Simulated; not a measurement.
## Run report: Ni4HO5, geometry relaxation (part 3 of 3)

Ni4HO5 (slab, 10 atoms in the cell); DFT PBEsol, scalar-relativistic, plane waves, PAW, spin-polarised; cutoff 420 eV, 12×12×1 k-mesh, Gaussian smearing of 0.1 eV, collinear spins. The structure derives from an entry of the Crystallography Open Database. The input holds or restrains some coordinates. It belongs to a series of runs on one base structure; here: OH put at a hollow Ni-O site.

Geometry of the input (Å; fractional positions):
```
2.9103  0.0000  0.0000
-1.4552  2.5204  0.0000
0.0000  0.0000  28.1969
O  0.3333  0.6667  0.3015
Ni 0.6667  0.3333  0.3436
O  0.0000  0.0000  0.3857
Ni 0.3333  0.6667  0.4279
O  0.6667  0.3333  0.4684
Ni 0.0000  0.0000  0.5124
O  0.3333  0.6667  0.5569
Ni 0.6667  0.3333  0.5920
O  0.0000  0.0000  0.6240
H  -0.0378  0.1146  0.6552
```

## Output, continued
```
  k-point 1 ↑: bands = ["-101.8154", "-101.5318", "-101.4420", "-101.3402", "-62.3929", "-62.3222", "-62.3206", "-62.0716", "-62.0705", "-62.0687", "-62.0078", "-61.9673", "-61.9625", "-61.8550", "-61.8535", "-61.8508", "-19.1559", "-18.1488", "-17.5439", "-17.0474", "-15.2935", "-7.4696", "-5.5794", "-4.1642", "-3.6637", "-3.6212", "-3.3087", "-3.2153", "-2.8443", "-2.4877", "-2.1550", "-1.7354", "-1.5828", "-0.9478", "-0.6014", "-0.3768", "-0.1964", "-0.1030", "0.0542", "0.1421", "0.1798", "0.2671", "0.3133", "0.4703", "0.5267", "0.5432", "0.6996", "0.8551", "0.8615", "1.1511", "1.6087", "1.7524", "2.2612", "2.4565", "2.7956", "2.8282", "2.9774", "4.4763", "5.2006", "6.0217", "6.7572", "7.8521", "8.3312", "9.6176", "9.7775", "10.8054"]
  k-point 2 ↑: bands = ["-101.8150", "-101.5313", "-101.4415", "-101.3397", "-62.3922", "-62.3264", "-62.3231", "-62.0770", "-62.0719", "-62.0677", "-62.0073", "-61.9694", "-61.9668", "-61.8601", "-61.8548", "-61.8502", "-19.0320", "-17.9494", "-17.4038", "-16.9702", "-15.1936", "-7.3145", "-5.4027", "-4.4696", "-3.8148", "-3.5777", "-3.4432", "-3.2932", "-3.0895", "-2.7077", "-2.5822", "-2.0697", "-1.8280", "-1.3902", "-0.7761", "-0.5631", "-0.2724", "-0.0934", "-0.0503", "0.2074", "0.2571", "0.3857", "0.4989", "0.6075", "0.6431", "0.7338", "0.8857", "0.9087", "1.0191", "1.0698", "1.3915", "1.7188", "1.8216", "2.3510", "2.3848", "2.9123", "3.3566", "5.0033", "6.0739", "6.5934", "7.4881", "8.5384", "9.0450", "10.2645", "10.4220", "11.2934"]
  k-point 73 ↓: bands = ["-100.5397", "-100.1206", "-99.9186", "-99.7773", "-61.0977", "-61.0830", "-61.0756", "-60.7223", "-60.6982", "-60.6981", "-60.5242", "-60.5067", "-60.4981", "-60.3809", "-60.3703", "-60.3537", "-18.2166", "-16.7474", "-16.4378", "-16.1064", "-14.1788", "-6.5513", "-5.7542", "-5.0639", "-4.6878", "-4.1666", "-3.4429", "-2.9723", "-2.9312", "-2.5123", "-2.4042", "-2.2742", "-1.7772", "-1.5299", "-0.6774", "-0.1449", "0.0368", "0.5701", "0.9740", "1.3537", "1.3572", "1.5223", "1.5941", "1.6899", "1.7178", "1.7480", "1.8253", "1.9797", "2.3295", "2.6410", "3.0496", "3.0573", "3.6128", "3.7671", "4.2744", "4.3450", "7.2896", "8.3112", "8.9315", "9.5307", "9.9267", "10.0619", "10.2957", "11.1794", "11.6334", "11.7279"]
--- Relaxed structure (7 steps of the walk, 7 accepted, 0 SCFs on fresh bases) ---
  F+E_penalty+E_count = -26032.18426787 eV   max|allowed force component| = 1.179e-2 eV/Å
  atoms:
    - { symbol: O, position: [0.33333333330000003, 0.6666666667000001, 0.30145183820000004] }
    - { symbol: Ni, position: [0.6666666667, 0.33333333330000003, 0.3435886022] }
    - { symbol: O, position: [0.0, 0.0, 0.3857253661000001] }
    - { symbol: Ni, position: [0.33333333330000003, 0.6666666667000001, 0.4278621301] }
    - { symbol: O, position: [0.6665077199501446, 0.33303959404475225, 0.4684619059351634] }
    - { symbol: Ni, position: [7.425682036437211e-5, 0.002659379136993509, 0.5126447217166489] }
    - { symbol: O, position: [0.33348245749887123, 0.6712862164729408, 0.5546745565660729] }
    - { symbol: Ni, position: [0.6667476989385047, 0.3379690359955726, 0.5985796498645409] }
    - { symbol: O, position: [6.218948697981046e-5, 0.005106978777999397, 0.635674270839085] }
    - { symbol: H, position: [0.0002595586234798832, 0.006988950732153777, 0.6701688886815927] }
--- Löwdin populations: 10 sites ---
  site symbol       q [e]    m [muB]
     0      O      6.5185     0.3787
     1     Ni     16.9330     0.5867
     2      O      6.8606     0.0990
     3     Ni     16.9893     1.0945
     4      O      6.8870     0.3199
     5     Ni     16.9923     1.2931
     6      O      6.9325     0.3768
     7     Ni     16.9276     1.4388
     8      O      6.8012     0.2409
     9      H      0.6347     0.0057
  spilling = 0.005079 (of n_electrons = 103.000000)
```

## File populations.tsv
```
# site	symbol	l	j	q_up	q_dn
# orbitals = lowdin
# n_electrons = 103.000000
# spilling = 0.005079
0	O	0_2S	-	0.962523	0.956796
0	O	1_2P	-	2.486111	2.113113
1	Ni	0_3S	-	0.998802	0.998819
1	Ni	0_4S	-	0.245486	0.250023
1	Ni	1_3P	-	2.999435	2.999032
1	Ni	2_3D	-	4.516124	3.925273
2	O	0_2S	-	0.937973	0.905754
2	O	1_2P	-	2.541849	2.475045
3	Ni	0_3S	-	0.998602	0.998628
3	Ni	0_4S	-	0.247047	0.236797
3	Ni	1_3P	-	2.999241	2.998858
3	Ni	2_3D	-	4.797028	3.713143
4	O	0_2S	-	0.937727	0.894992
4	O	1_2P	-	2.665722	2.388603
5	Ni	0_3S	-	0.998689	0.998704
5	Ni	0_4S	-	0.247210	0.236150
5	Ni	1_3P	-	2.999276	2.998805
5	Ni	2_3D	-	4.897557	3.615934
6	O	0_2S	-	0.937411	0.894594
6	O	1_2P	-	2.717231	2.383252
7	Ni	0_3S	-	0.998539	0.998583
7	Ni	0_4S	-	0.239518	0.236457
7	Ni	1_3P	-	2.999097	2.998692
7	Ni	2_3D	-	4.946020	3.510663
8	O	0_2S	-	0.874944	0.836546
8	O	1_2P	-	2.646136	2.443591
9	H	0_1S	-	0.320208	0.314502
```

## Trajectory as extended XYZ (Å, eV, eV/Å), 7 frames, from step=1 to step=7
```
10
Lattice="2.9103 0.0000 0.0000 -1.4552 2.5204 0.0000 0.0000 0.0000 28.1969" Properties=species:S:1:pos:R:3:forces:R:3 step=1 energy=-26031.71536
O     0.0000    1.6803    8.5000   -0.0013  -0.0002   3.6589
Ni    1.4551    0.8401    9.6881   -0.0013   0.0010  -3.7390
O     0.0000    0.0000   10.8763    0.0068  -0.0041  -0.0956
Ni    0.0000    1.6803   12.0644   -0.0051   0.0063   0.1960
O     1.4551    0.8401   13.2072    0.0068  -0.0127   0.1501
Ni    0.0000    0.0000   14.4490    0.0002  -0.0017  -0.5264
O     0.0000    1.6803   15.7036   -0.0875   0.0576  -1.6866
Ni    1.4551    0.8401   16.6935   -0.1925  -0.0013  -0.4818
O     0.0000    0.0000   17.5935    0.1275   0.0935   1.8031
H    -0.2767    0.2889   18.4735    0.1464  -0.1384   0.7208
10
Lattice="2.9103 0.0000 0.0000 -1.4552 2.5204 0.0000 0.0000 0.0000 28.1969" Properties=species:S:1:pos:R:3:forces:R:3 step=2 energy=-26031.98517
O     0.0000    1.6803    8.5000   -0.0012  -0.0002   3.6589
Ni    1.4551    0.8401    9.6881   -0.0012   0.0010  -3.7169
O     0.0000    0.0000   10.8763    0.0064  -0.0038  -0.1202
Ni    0.0000    1.6803   12.0644   -0.0056   0.0058   0.1399
O     1.4550    0.8401   13.2055    0.0036  -0.0102   0.1598
Ni   -0.0008    0.0008   14.4371    0.0038  -0.0047  -0.2557
O    -0.0015    1.6820   15.6995   -0.0614   0.0487  -1.1236
Ni    1.4561    0.8404   16.7502   -0.0462  -0.0621  -0.1233
O     0.0089   -0.0031   17.7229   -0.1001   0.2337   1.2727
H    -0.2342    0.2548   18.6322    0.2018  -0.2081   0.1093
10
Lattice="2.9103 0.0000 0.0000 -1.4552 2.5204 0.0000 0.0000 0.0000 28.1969" Properties=species:S:1:pos:R:3:forces:R:3 step=3 energy=-26032.12741
O     0.0000    1.6803    8.5000   -0.0003  -0.0008   3.6593
Ni    1.4551    0.8401    9.6881   -0.0021   0.0026  -3.7033
O     0.0000    0.0000   10.8763    0.0094  -0.0082  -0.0846
Ni    0.0000    1.6803   12.0644   -0.0169   0.0135   0.1146
O     1.4527    0.8411   13.2302    0.0022  -0.0074  -0.1455
Ni   -0.0067    0.0058   14.4232    0.0182  -0.0079   0.0186
O    -0.0120    1.6945   15.6195   -0.0098   0.0182  -0.0814
Ni    1.4538    0.8475   16.8110   -0.0485   0.0322   0.0716
O    -0.0036    0.0168   17.8611    0.2446  -0.2765  -1.8786
H    -0.1300    0.1613   18.7751   -0.1967   0.2344   2.0301
10
Lattice="2.9103 0.0000 0.0000 -1.4552 2.5204 0.0000 0.0000 0.0000 28.1969" Properties=species:S:1:pos:R:3:forces:R:3 step=4 energy=-26032.17455
O     0.0000    1.6803    8.5000    0.0000  -0.0007   3.6544
Ni    1.4551    0.8401    9.6881   -0.0021   0.0029  -3.7044
O     0.0000    0.0000   10.8763    0.0080  -0.0087  -0.0705
Ni    0.0000    1.6803   12.0644   -0.0114   0.0111   0.1460
O     1.4539    0.8403   13.2314    0.0011  -0.0028  -0.1300
Ni   -0.0046    0.0057   14.4382    0.0085  -0.0043   0.1563
O    -0.0119    1.6969   15.6418   -0.0031   0.0083   0.0355
Ni    1.4542    0.8477   16.8744   -0.0250   0.0180   0.0795
O    -0.0032    0.0149   17.9408   -0.0283   0.0342  -0.1061
H    -0.0965    0.1281   18.9034    0.0524  -0.0580  -0.0600
10
Lattice="2.9103 0.0000 0.0000 -1.4552 2.5204 0.0000 0.0000 0.0000 28.1969" Properties=species:S:1:pos:R:3:forces:R:3 step=5 energy=-26032.18109
O     0.0000    1.6803    8.5000   -0.0002   0.0001   3.6468
Ni    1.4551    0.8401    9.6881   -0.0001  -0.0001  -3.7322
O     0.0000    0.0000   10.8763    0.0014  -0.0005  -0.0708
Ni    0.0000    1.6803   12.0644   -0.0045  -0.0004   0.1407
O     1.4565    0.8351   13.1957   -0.0034   0.0112   0.0551
Ni   -0.0074    0.0136   14.4693    0.0017  -0.0007  -0.1081
O    -0.0110    1.7020   15.6317   -0.0001  -0.0060   0.0690
Ni    1.4429    0.8615   16.8867    0.0002   0.0049  -0.1662
O    -0.0134    0.0237   17.9157   -0.0025   0.0002   0.1562
H    -0.0255    0.0395   18.8886    0.0075  -0.0088   0.0094
10
Lattice="2.9103 0.0000 0.0000 -1.4552 2.5204 0.0000 0.0000 0.0000 28.1969" Properties=species:S:1:pos:R:3:forces:R:3 step=6 energy=-26032.18427
O     0.0000    1.6803    8.5000    0.0000   0.0000   3.6506
Ni    1.4551    0.8401    9.6881   -0.0004   0.0005  -3.7196
O     0.0000    0.0000   10.8763    0.0016  -0.0020  -0.0747
Ni    0.0000    1.6803   12.0644   -0.0044   0.0057   0.1374
O     1.4551    0.8394   13.2092   -0.0001   0.0019   0.0004
Ni   -0.0037    0.0067   14.4550   -0.0001  -0.0006   0.0036
O    -0.0063    1.6919   15.6401    0.0014  -0.0027   0.0099
Ni    1.4486    0.8518   16.8781   -0.0010   0.0011  -0.0117
O    -0.0073    0.0129   17.9240    0.0020  -0.0018   0.0039
H    -0.0094    0.0176   18.8967    0.0010  -0.0021   0.0000
10
Lattice="2.9103 0.0000 0.0000 -1.4552 2.5204 0.0000 0.0000 0.0000 28.1969" Properties=species:S:1:pos:R:3:forces:R:3 step=7 energy=-26032.18427
O     0.0000    1.6803    8.5000    0.0000   0.0000   3.6508
Ni    1.4551    0.8401    9.6881   -0.0003   0.0005  -3.7198
O     0.0000    0.0000   10.8763    0.0016  -0.0020  -0.0748
Ni    0.0000    1.6803   12.0644   -0.0044   0.0057   0.1375
O     1.4551    0.8394   13.2092   -0.0001   0.0019   0.0003
Ni   -0.0037    0.0067   14.4550   -0.0001  -0.0006   0.0036
O    -0.0063    1.6919   15.6401    0.0015  -0.0027   0.0099
Ni    1.4486    0.8518   16.8781   -0.0010   0.0012  -0.0118
O    -0.0073    0.0129   17.9240    0.0019  -0.0018   0.0042
H    -0.0094    0.0176   18.8967    0.0010  -0.0021  -0.0001
```

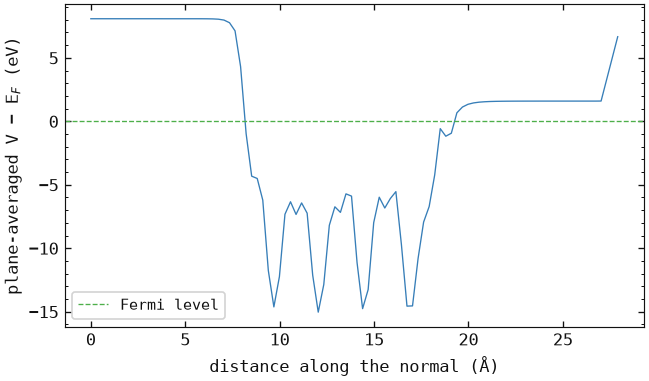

Figure 1. Plane average of the electrostatic potential energy of an electron across the cell, from the Fermi level. The vacuum level lies 1.59 eV above the Fermi level on the upper side and 8.08 eV on the lower.

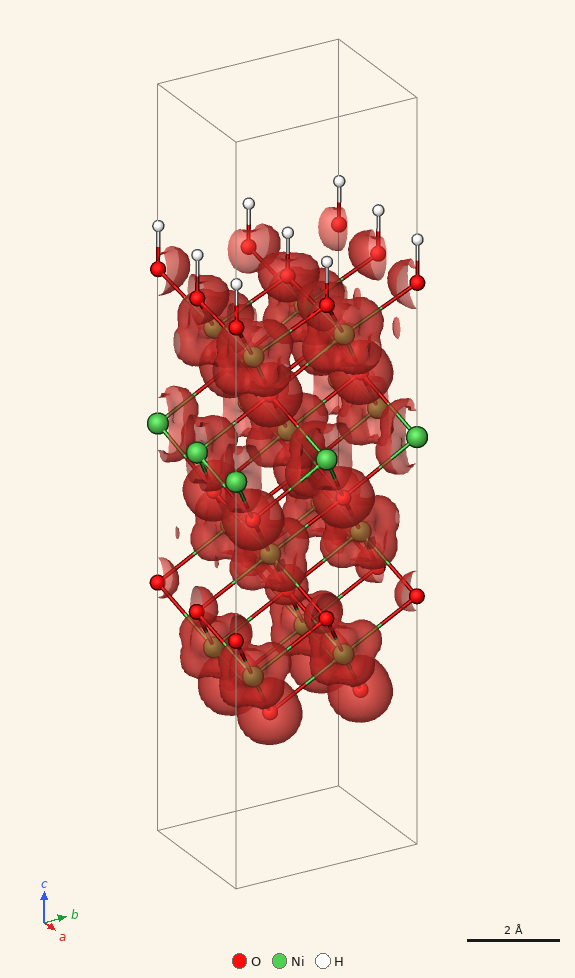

Figure 2. Isosurface of the magnetisation density (up minus down) at +0.05 e/Å³ (red), seen slightly off an axis. Sticks mark near contacts. The cell of the calculation (10 atoms) carries 5.8 μB net. In a PAW calculation such maps are meaningful between the atoms, not at the nuclei.

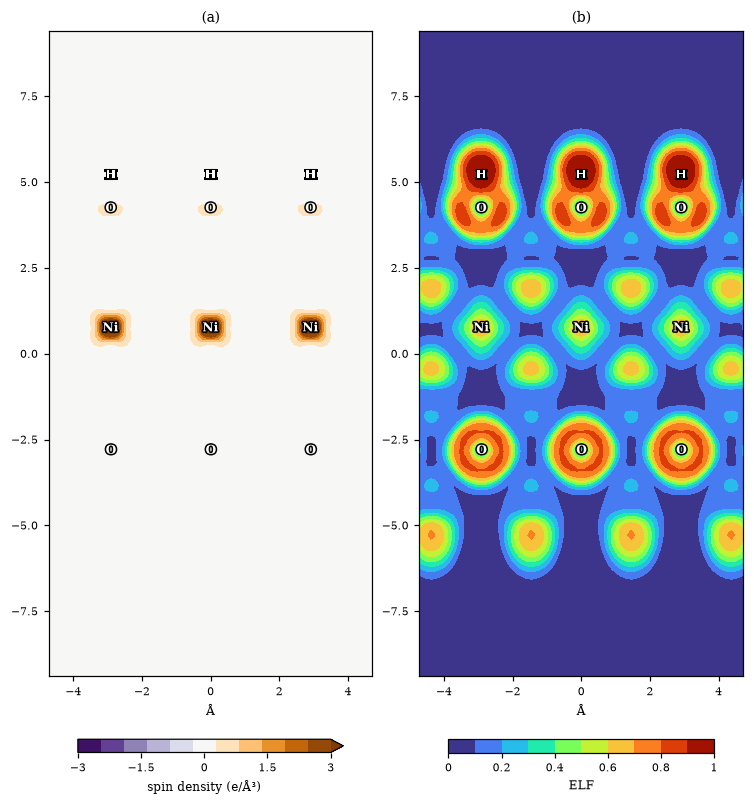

Figure 3. (a) magnetisation density (up minus down); (b) electron localisation function on the (010) plane of the calculation cell, a cut from vacuum to vacuum. O–H (0.97 Å): the ELF climbs to about 1 towards the hydrogen, as it does in any bond to H (a covalent bond by its length). The strong features right at Ni lie inside the PAW spheres (semicore, d or f shells) and say nothing about bonding. The cell of the calculation (10 atoms) carries 5.8 μB net.

## Key numbers

| quantity | value |
| --- | --- |
| outcome | converged under the restraints of the input |
| electrons treated | 103 |
| free energy | −26032.1843 eV |
| work function, top face | 1.59 eV |
| work function, bottom face | 8.08 eV |
| Fermi energy | 2.418 eV |
| gap on the k-point mesh | none (metallic) |
| net moment of the cell | 5.83 μB |
| integrated absolute moment | 5.90 μB |
| final volume | 206.83 Å³ |
| work function (upper face) | 1.59 eV |
| largest force (length of the vector) at the end, held atoms and coordinates included | 3.720 eV/Å |
| wall time | 4.4 min (CPU time 17 min) |
| peak memory | 1.7 GiB |

The electronic state found may not be the lowest one. The program warns: another magnetic order may lie lower; the exchange-correlation potential is rough where the density is thin.

Hardware: 4 threads of Intel Xeon 6975P-C (Granite Rapids). The host was shared with other jobs. The program was a development build.
